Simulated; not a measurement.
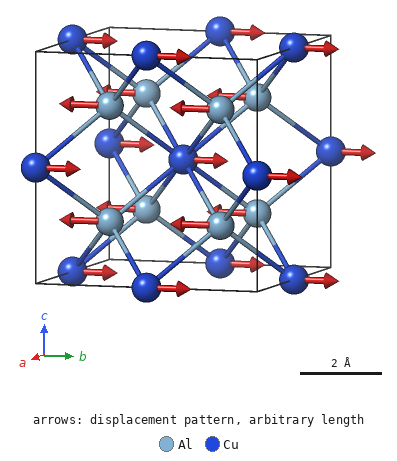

Phonons of crystalline Al2Cu, at the zone centre. The optical levels lie at 255 (×3), 274 (×3) cm⁻¹. One mode is drawn. The red arrows are the displacements of the atoms (eigenvector over the root of the mass), of arbitrary overall length and sign. A ball-and-stick model of the conventional cell (4 times the calculation's cell), seen slightly off an axis. Lengths and directions refer to the drawn axes.

All numbers below come from DFT PBE, scalar-relativistic, plane waves, PAW. Settings: plane-wave cutoff 420 eV; k-point mesh 16 × 16 × 16; occupations fermi dirac; smearing width 0.15 eV; no spin polarisation.

The frequencies depend somewhat on the k-mesh and the smearing.

### Which of these frequencies is the drawn mode's?

The level at 255 cm⁻¹. This is the T₁u mode (triply degenerate; one member of the set is drawn), the lowest optical level, infrared-active by symmetry. The Al sublattice moves against the Cu sublattice, along b; the kinetic energy is shared as Al 54 %, Cu 46 %. In this calculation the crystal has no gap, so free carriers would screen its infrared response.

Timing: the PBE phonon run behind this took 56 s on one thread of Intel Xeon Platinum 8488C (Sapphire Rapids), with a peak memory of 1.1 GiB. The command was `dft run input.yaml --threads 1 --pin off --max-ram 2560MiB --backend cpu --events-out ev --progress --plain --runs-dir out`. The host was shared with other jobs. The program was a development build.
